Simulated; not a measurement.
## Run report: AlZn2SbH12O12, field-gradient calculation (part 1 of 2)

System: AlZn2SbH12O12 (P-3, 28 atoms in the cell).
Method: DFT, r2SCAN, plane-wave PAW, default files, scalar-relativistic, no spin polarisation.

The structure derives from a Materials Project entry. It belongs to a series of runs on one base structure; here: functional r2SCAN. Figures and captions count atoms from 1; the log counts them from 0 in places.

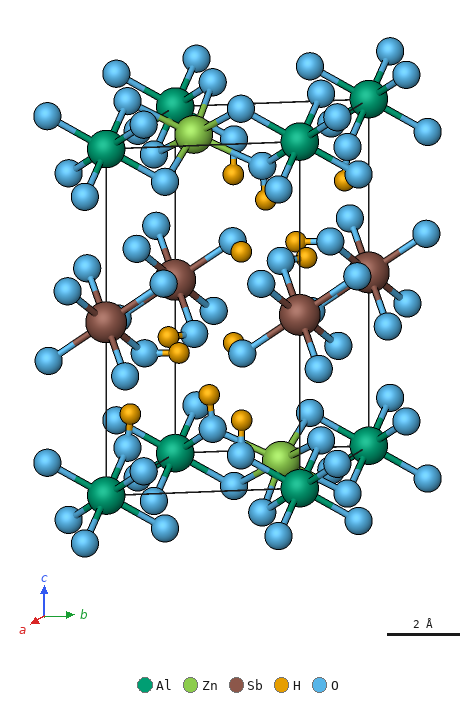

The structure (ball-and-stick view of the cell of the calculation, seen slightly off an axis; bonded neighbours outside the cell are drawn too).

**The input**
```yaml
crystal:
  lattice:
    - [5.4549923036, 0.0, 0.0]
    - [-2.7274961518, 4.7241619124, 0.0]
    - [0.0, 0.0, 9.901306]
  atoms:
    - { symbol: Al, position: [0.0, 0.0, 0.0] }
    - { symbol: Zn, position: [0.6666666667, 0.3333333333, 0.993955] }
    - { symbol: Zn, position: [0.3333333333, 0.6666666667, 0.006045] }
    - { symbol: Sb, position: [0.0, 0.0, 0.5] }
    - { symbol: H, position: [0.541165, 0.871095, 0.611375] }
    - { symbol: H, position: [0.458835, 0.128905, 0.388625] }
    - { symbol: H, position: [0.32993, 0.458835, 0.611375] }
    - { symbol: H, position: [0.67007, 0.541165, 0.388625] }
    - { symbol: H, position: [0.128905, 0.67007, 0.611375] }
    - { symbol: H, position: [0.871095, 0.32993, 0.388625] }
    - { symbol: H, position: [0.691601, 0.714683, 0.800303] }
    - { symbol: H, position: [0.308399, 0.285317, 0.199697] }
    - { symbol: H, position: [0.023082, 0.308399, 0.800303] }
    - { symbol: H, position: [0.976918, 0.691601, 0.199697] }
    - { symbol: H, position: [0.285317, 0.976918, 0.800303] }
    - { symbol: H, position: [0.714683, 0.023082, 0.199697] }
    - { symbol: O, position: [0.695352, 0.697578, 0.89906] }
    - { symbol: O, position: [0.304648, 0.302422, 0.10094] }
    - { symbol: O, position: [0.002226, 0.304648, 0.89906] }
    - { symbol: O, position: [0.997774, 0.695352, 0.10094] }
    - { symbol: O, position: [0.302422, 0.997774, 0.89906] }
    - { symbol: O, position: [0.697578, 0.002226, 0.10094] }
    - { symbol: O, position: [0.659891, 0.780723, 0.618903] }
    - { symbol: O, position: [0.340109, 0.219277, 0.381097] }
    - { symbol: O, position: [0.120832, 0.340109, 0.618903] }
    - { symbol: O, position: [0.879168, 0.659891, 0.381097] }
    - { symbol: O, position: [0.219277, 0.879168, 0.618903] }
    - { symbol: O, position: [0.780723, 0.120832, 0.381097] }
kpoints:
  mp_grid: { grid: [5, 5, 2] }
scf:
  occupations: { method: fermi_dirac, width: 0.02 }
hamiltonian:
  xc: r2scan
  pseudopotentials: { kind: paw }
output:
  forces: true
  stress: true
  populations: true
  efg:
    quadrupole_moments_barn: { Al: 0.1466, Zn: 0.122, Sb: -0.543, H: 0.00285783, O: -0.02558 }
    contact_densities: true
  write_density: true
  write_potential: true
  elf: true
  volumetric_format: npy
```

Run as:
```bash
dft run input.yaml --threads 1 --pin off --max-ram 2560MiB --backend cpu --events-out ev --progress --plain --runs-dir out
```

**Log**
```
Sb: output.efg is read without spin–orbit coupling, which moves field gradients at and beside such atoms by some per cent and up to a factor of two; PAW files take it under magnetization.noncollinear and magnetization.spin_orbit
Engine: dft, x86_64-unknown-linux-gnu
Pseudopotentials: kind: paw
Pseudopotential: Al, paw, valence charge 3, recommended cutoff 500 eV (meta_gga), Al.paw
Pseudopotential: Zn, paw, valence charge 12, recommended cutoff 500 eV (meta_gga), Zn.paw
Pseudopotential: Sb, paw, valence charge 15, recommended cutoff 500 eV (meta_gga), Sb.paw
Pseudopotential: H, paw, valence charge 1, recommended cutoff 500 eV (meta_gga), H.paw
Pseudopotential: O, paw, valence charge 6, recommended cutoff 500 eV (meta_gga), O.paw
Functional definition: r2SCAN
  parameter k0 = 0.174
  parameter k1 = 0.065
  parameter a1 = 4.9479
  exchange = r2scan_x(k0 = k0, k1 = k1, a1 = a1)
  correlation = r2scan_c
Crystal: 28 atoms, lattice volume = 255.159 Å³
Basis set: ecut = 500 eV, 6421 PW (Γ), exchange–correlation on 160×160×300 points (64 copies of the dense FFT grid, shifted against one another)
Bands: 91, of which v1, the nominal top of the filled ones, is band 63 counted from 1 (62 counted from 0)
Symmetry: 6 space group operations
Space group: P-3 (ITA 147), of the structure as read, at distance tolerance 6.3e-5 Å
k-points: 10 of 50
Non-local potential: Al, projectors of the file, l = 0: 2, l = 1: 2, l = 2: 1
Non-local potential: Zn, projectors of the file, l = 0: 2, l = 1: 2, l = 2: 3, l = 3: 1
Non-local potential: Sb, projectors of the file, l = 0: 2, l = 1: 2, l = 2: 2, l = 3: 2
Non-local potential: H, projectors of the file, l = 0: 2, l = 1: 1
Non-local potential: O, projectors of the file, l = 0: 2, l = 1: 2, l = 2: 1
PAW form: soft (Blöchl's): semilocal exchange-correlation on the pseudo side does not see the compensation charge
PAW frozen core: Al, regenerated for the run's functional (the file was generated under x = pbe(κ = 0.804, μ = 0.2195149727645171), c = pbe(β = 0.06672455060314922))
PAW frozen core: Zn, regenerated for the run's functional (the file was generated under x = pbe(κ = 0.804, μ = 0.2195149727645171), c = pbe(β = 0.06672455060314922))
PAW frozen core: Sb, regenerated for the run's functional (the file was generated under x = pbe(κ = 0.804, μ = 0.2195149727645171), c = pbe(β = 0.06672455060314922))
PAW frozen core: O, regenerated for the run's functional (the file was generated under x = pbe(κ = 0.804, μ = 0.2195149727645171), c = pbe(β = 0.06672455060314922))
PAW one-centre angular grid: Al, 302 points (default); XC on 160 Gauss nodes
PAW one-centre angular grid: Zn, 590 points (default); XC on 261 of its mesh's 2673 points in the sphere
PAW one-centre angular grid: Sb, 590 points (default); XC on 160 Gauss nodes
PAW one-centre angular grid: H, 302 points (default); XC on 160 Gauss nodes
PAW one-centre angular grid: O, 302 points (default); XC on 160 Gauss nodes
Initial density: superposition of atomic densities (neutral atoms: chi_scale 0, normalization atom), corrected by the library's trained network
Initial wavefunctions: pseudopotential atomic-orbital guess
Functional: x = r2scan, c = r2scan; τ floored in thin density (d = 2e-4 eV/Å³)
SCF iter   1: F=—  HF=-20713.384650 eV  |F-HF|=—  |Δ(HF+E_count)|=         —  Δρ=1.08e-2  dr2=2.07e-1  dr2_τ=1.21e0  ethr=1.77e-3  ⟨swp⟩=5.1  Hψ=3758  notcnv=0  defer=175
preconditioner: auto → Resta (q_TF=auto, 2.426 Å⁻¹)  ε∞=3.0  [insulator: Δε(μ)=3.633 eV  Ē_g=17.497 eV  σ=0.020 eV  W_gap=1.00  n_scr=66 (ndim 8)  ℏωp=25.0 eV  f_vac=0.156  D(μ)=0.00/eV (n_scr^D=0)  ε∞_Penn≈3.0]
SCF iter   2: F=—  HF=-20713.290636 eV  |F-HF|=—  |Δ(HF+E_count)|=   9.40e-2  Δρ=4.66e-3  dr2=3.72e-2  dr2_τ=2.93e-3  ethr=1.65e-4  ⟨swp⟩=3.0  Hψ=1705  notcnv=0  defer=216
SCF iter   3: F=—  HF=-20713.284700 eV  |F-HF|=—  |Δ(HF+E_count)|=   5.94e-3  Δρ=2.93e-3  dr2=1.28e-2  dr2_τ=4.67e-4  ethr=2.95e-5  ⟨swp⟩=2.0  Hψ=1114  notcnv=0  defer=216
SCF iter   4: F=—  HF=-20713.282961 eV  |F-HF|=—  |Δ(HF+E_count)|=   1.74e-3  Δρ=6.43e-4  dr2=1.14e-3  dr2_τ=1.91e-4  ethr=1.02e-5  ⟨swp⟩=2.5  Hψ=1352  notcnv=0  defer=216
SCF iter   5: F=—  HF=-20713.282709 eV  |F-HF|=—  |Δ(HF+E_count)|=   2.52e-4  Δρ=2.45e-4  dr2=2.05e-4  dr2_τ=9.98e-6  ethr=9.04e-7  ⟨swp⟩=2.4  Hψ=1477  notcnv=0  defer=208
SCF iter   6: F=—  HF=-20713.282735 eV  |F-HF|=—  |Δ(HF+E_count)|=   2.64e-5  Δρ=9.12e-5  dr2=1.61e-5  dr2_τ=1.55e-6  ethr=1.63e-7  ⟨swp⟩=2.2  Hψ=1372  notcnv=0  defer=208
SCF iter   7: F=—  HF=-20713.282685 eV  |F-HF|=—  |Δ(HF+E_count)|=   5.10e-5  Δρ=2.71e-5  dr2=1.52e-6  dr2_τ=1.17e-7  ethr=1.27e-8  ⟨swp⟩=2.8  Hψ=1614  notcnv=0  defer=208
SCF iter   8: F=—  HF=-20713.282686 eV  |F-HF|=—  |Δ(HF+E_count)|=   1.01e-6  Δρ=1.77e-5  dr2=5.99e-7  dr2_τ=7.87e-8  ethr=1.21e-9  ⟨swp⟩=2.1  Hψ=1328  notcnv=0  defer=208
SCF iter   9: F=-20713.282685 eV  HF=-20713.282685 eV  |F-HF|=3.67e-8  |Δ(HF+E_count)|=   9.55e-8  Δρ=3.18e-6  dr2=2.76e-8  dr2_τ=1.41e-9  ethr=7.94e-11  ⟨swp⟩=19.1  Hψ=9097  notcnv=0
SCF 1 converged in 9 iterations: F = -20713.282685 eV  dr2 = 2.76e-8
  greatest PAW one-centre occupation: 0.995 electrons in one spin orbital (limit 2), on the Sb atom at site 3 (counted from 0), in its partial waves of l = 2
```

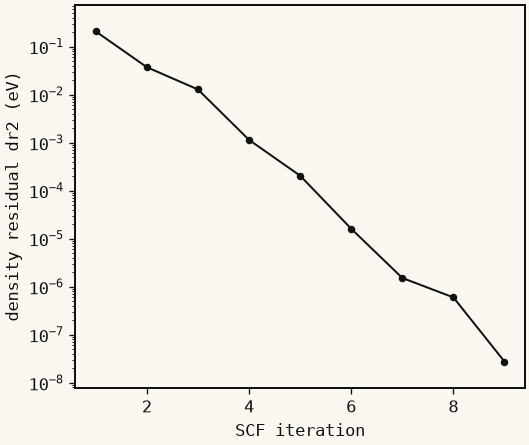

Convergence of the self-consistent field: density residual dr2 against the SCF iteration. The residual falls at every step.

```
SCF converged after 9 iterations
Free energy (F): -20713.282685 eV
Harris-Foulkes:  -20713.282685 eV  (|F-HF|=3.67e-8)
Internal energy: -20713.282685 eV  (E = F + TS)
E sigma→0 (E₀):  -20713.282685 eV
Fermi energy:    4.212391 eV
--- Per-component energies (eV) ---
  E_band       = -775.939384
  E_kinetic    = 2778.605347
  E_local      = -12599.739961  (includes V_loc(G=0)·N_el)
  E_nonlocal   = 2224.268651
  E_hartree    = 5101.781117
  E_xc         = -1393.231254
  E_vxc        = -1657.136155  (∫ρ·V_xc dr)
  E_paw        = -10732.123688  (= ΣΔE_a)
  E_vpaw       = -1832.713398  (= ΣTr[D̂ρ^β])
  E_aug_tail   = 0.007032  (compensation charges beyond the density's cutoff)
  E_vtau       = 107.217048  (kinetic-family band-sum trace: ∫τ·v_τ [+ j·A + Jᵃ·Aᵃ] dr)
  E_ewald      = -6092.547330
  E_core_change = -0.302600  (= ΣΔE_core)
  E_smearing   = -0.000000  (= −TS)
  E_closure    = -0.000000  (closes the sum)
  Σ components = -20713.282685   (vs F -20713.282685, Δ=0.00e0)
--- Forces (eV/Å), atoms counted from 1 ---
  atom   1  Al     0.00000000     0.00000000     0.00000000
  atom   2  Zn    -0.00000000    -0.00000000    -0.01878332
  atom   3  Zn     0.00000000     0.00000000     0.01878332
  atom   4  Sb     0.00000000     0.00000000     0.00000000
  atom   5  H      0.40486943    -0.14920061     0.08771963
  atom   6  H     -0.40486943     0.14920061    -0.08771963
  atom   7  H     -0.33164623    -0.27602691     0.08771963
  atom   8  H      0.33164623     0.27602691    -0.08771963
  atom   9  H     -0.07322320     0.42522752     0.08771963
  atom  10  H      0.07322320    -0.42522752    -0.08771963
  atom  11  H      0.00714845     0.00283120     0.39166102
  atom  12  H     -0.00714845    -0.00283120    -0.39166102
  atom  13  H     -0.00112233    -0.00760634     0.39166102
  atom  14  H      0.00112233     0.00760634    -0.39166102
  atom  15  H     -0.00602612     0.00477513     0.39166102
  atom  16  H      0.00602612    -0.00477513    -0.39166102
  atom  17  O     -0.01692491     0.02004981    -0.08718395
  atom  18  O      0.01692491    -0.02004981     0.08718395
  atom  19  O      0.02582610     0.00463250    -0.08718395
  atom  20  O     -0.02582610    -0.00463250     0.08718395
  atom  21  O     -0.00890119    -0.02468231    -0.08718395
  atom  22  O      0.00890119     0.02468231     0.08718395
  atom  23  O     -0.10633962     0.49838265    -0.37042443
  atom  24  O      0.10633962    -0.49838265     0.37042443
  atom  25  O      0.48478185    -0.15709852    -0.37042443
  atom  26  O     -0.48478185     0.15709852     0.37042443
  atom  27  O     -0.37844223    -0.34128414    -0.37042443
  atom  28  O      0.37844223     0.34128414     0.37042443
  max |Σ_I F_I| component: 2.22e-16 eV/Å
--- Stress (GPa, compression-positive) ---
       -4.921246       0.000008      -0.000000
       -0.000008      -4.921246       0.000000
       -0.000000       0.000000      -4.647173
  P = ⅓ Tr σ = -4.8299 GPa (-48.299 kbar)
--- PAW observables at the nuclei: V_zz in 10²¹ V/m², potentials from the cell's mean, atoms counted from 1 ---
  atom   1  Al V_zz =    +0.332979   η = 0.0000   by run symmetry: allowed   C_q = +1.1803 MHz
            electrostatic potential = -1224.742832 V   contact ρ = 10060.058060 e/Å³
  atom   2  Zn V_zz =    +2.885257   η = 0.0000   by run symmetry: allowed   C_q = +8.5114 MHz
            electrostatic potential = -3940.914357 V   contact ρ = 166424.377769 e/Å³
  atom   3  Zn V_zz =    +2.885257   η = 0.0000   by run symmetry: allowed   C_q = +8.5114 MHz
            electrostatic potential = -3940.914357 V   contact ρ = 166424.377769 e/Å³
  atom   4  Sb V_zz =    +0.140448   η = 0.0000   by run symmetry: allowed   C_q = -1.8440 MHz
            electrostatic potential = -8401.479406 V   contact ρ = 1349089.741374 e/Å³
  atom   5  H  V_zz =    +3.097362   η = 0.1197   by run symmetry: allowed   C_q = +0.2140 MHz
            electrostatic potential = -36.597843 V   contact ρ = 2.774055 e/Å³
  atom   6  H  V_zz =    +3.097362   η = 0.1197   by run symmetry: allowed   C_q = +0.2140 MHz
            electrostatic potential = -36.597843 V   contact ρ = 2.774055 e/Å³
  atom   7  H  V_zz =    +3.097362   η = 0.1197   by run symmetry: allowed   C_q = +0.2140 MHz
            electrostatic potential = -36.597843 V   contact ρ = 2.774055 e/Å³
  atom   8  H  V_zz =    +3.097362   η = 0.1197   by run symmetry: allowed   C_q = +0.2140 MHz
            electrostatic potential = -36.597843 V   contact ρ = 2.774055 e/Å³
  atom   9  H  V_zz =    +3.097362   η = 0.1197   by run symmetry: allowed   C_q = +0.2140 MHz
            electrostatic potential = -36.597843 V   contact ρ = 2.774054 e/Å³
  atom  10  H  V_zz =    +3.097362   η = 0.1197   by run symmetry: allowed   C_q = +0.2140 MHz
            electrostatic potential = -36.597843 V   contact ρ = 2.774054 e/Å³
  atom  11  H  V_zz =    +3.440287   η = 0.0260   by run symmetry: allowed   C_q = +0.2377 MHz
            electrostatic potential = -37.157525 V   contact ρ = 2.815354 e/Å³
  atom  12  H  V_zz =    +3.440287   η = 0.0260   by run symmetry: allowed   C_q = +0.2377 MHz
            electrostatic potential = -37.157525 V   contact ρ = 2.815354 e/Å³
  atom  13  H  V_zz =    +3.440287   η = 0.0260   by run symmetry: allowed   C_q = +0.2377 MHz
            electrostatic potential = -37.157525 V   contact ρ = 2.815355 e/Å³
  atom  14  H  V_zz =    +3.440287   η = 0.0260   by run symmetry: allowed   C_q = +0.2377 MHz
            electrostatic potential = -37.157525 V   contact ρ = 2.815355 e/Å³
  atom  15  H  V_zz =    +3.440287   η = 0.0260   by run symmetry: allowed   C_q = +0.2377 MHz
            electrostatic potential = -37.157525 V   contact ρ = 2.815355 e/Å³
  atom  16  H  V_zz =    +3.440287   η = 0.0260   by run symmetry: allowed   C_q = +0.2377 MHz
            electrostatic potential = -37.157525 V   contact ρ = 2.815355 e/Å³
  atom  17  O  V_zz =    +9.815453   η = 0.2225   by run symmetry: allowed   C_q = -6.0711 MHz
            electrostatic potential = -619.058443 V   contact ρ = 2149.902925 e/Å³
  atom  18  O  V_zz =    +9.815453   η = 0.2225   by run symmetry: allowed   C_q = -6.0711 MHz
            electrostatic potential = -619.058443 V   contact ρ = 2149.902925 e/Å³
  atom  19  O  V_zz =    +9.815453   η = 0.2225   by run symmetry: allowed   C_q = -6.0711 MHz
            electrostatic potential = -619.058443 V   contact ρ = 2149.902925 e/Å³
  atom  20  O  V_zz =    +9.815453   η = 0.2225   by run symmetry: allowed   C_q = -6.0711 MHz
            electrostatic potential = -619.058443 V   contact ρ = 2149.902925 e/Å³
  atom  21  O  V_zz =    +9.815453   η = 0.2225   by run symmetry: allowed   C_q = -6.0711 MHz
            electrostatic potential = -619.058443 V   contact ρ = 2149.902925 e/Å³
  atom  22  O  V_zz =    +9.815453   η = 0.2225   by run symmetry: allowed   C_q = -6.0711 MHz
            electrostatic potential = -619.058443 V   contact ρ = 2149.902925 e/Å³
  atom  23  O  V_zz =   -11.353666   η = 0.7475   by run symmetry: allowed   C_q = +7.0225 MHz
            electrostatic potential = -618.619661 V   contact ρ = 2151.620160 e/Å³
  atom  24  O  V_zz =   -11.353666   η = 0.7475   by run symmetry: allowed   C_q = +7.0225 MHz
            electrostatic potential = -618.619661 V   contact ρ = 2151.620160 e/Å³
  atom  25  O  V_zz =   -11.353666   η = 0.7475   by run symmetry: allowed   C_q = +7.0225 MHz
            electrostatic potential = -618.619661 V   contact ρ = 2151.620160 e/Å³
  atom  26  O  V_zz =   -11.353666   η = 0.7475   by run symmetry: allowed   C_q = +7.0225 MHz
            electrostatic potential = -618.619661 V   contact ρ = 2151.620160 e/Å³
  atom  27  O  V_zz =   -11.353666   η = 0.7475   by run symmetry: allowed   C_q = +7.0225 MHz
            electrostatic potential = -618.619661 V   contact ρ = 2151.620160 e/Å³
  atom  28  O  V_zz =   -11.353666   η = 0.7475   by run symmetry: allowed   C_q = +7.0225 MHz
            electrostatic potential = -618.619661 V   contact ρ = 2151.620160 e/Å³
--- Band table (eV; the first three rows and the last of 10) ---
  k-point 0: bands = ["-27.1238", "-27.1238", "-26.9161", "-26.9161", "-26.8857", "-18.3711", "-17.5385", "-17.2302", "-16.8543", "-16.8543", "-16.3533", "-16.3533", "-16.3357", "-16.3357", "-16.3319", "-16.0255", "-16.0255", "-7.2939", "-5.1142", "-4.8245", "-4.1578", "-4.1578", "-3.6799", "-3.6799", "-3.6405", "-3.6405", "-3.0169", "-3.0169", "-2.4824", "-2.3409", "-2.0907", "-2.0907", "-1.9704", "-1.9704", "-1.5943", "-1.3667", "-1.3667", "-1.2861", "-1.0301", "-0.9770", "-0.9770", "-0.9424", "-0.5124", "-0.5124", "-0.4583", "-0.0320", "0.0504", "0.0504", "0.3953", "0.7717", "0.7717", "0.8170", "0.9310", "1.0484", "1.0484", "1.3670", "1.3670", "1.5464", "1.5464", "1.6543", "1.6543", "2.2075", "2.2075", "5.8097", "7.7020", "8.8448", "9.5431", "10.6510", "11.1143", "11.1143", "11.1960", "11.6471", "13.0108", "13.2134", "13.2196", "13.2196", "13.6038", "13.7350", "13.7350", "13.8974", "13.9673", "13.9673", "14.3123", "14.9435", "14.9435", "14.9529", "14.9805", "14.9805", "15.7222", "16.1421", "16.1421"]
```

Time and hardware: the run behind this (28 atoms in its input) needed 76 s of wall time on one thread of Intel Xeon Platinum 8259CL (Skylake/Cascade Lake). The host was shared with other jobs. The program was a development build.
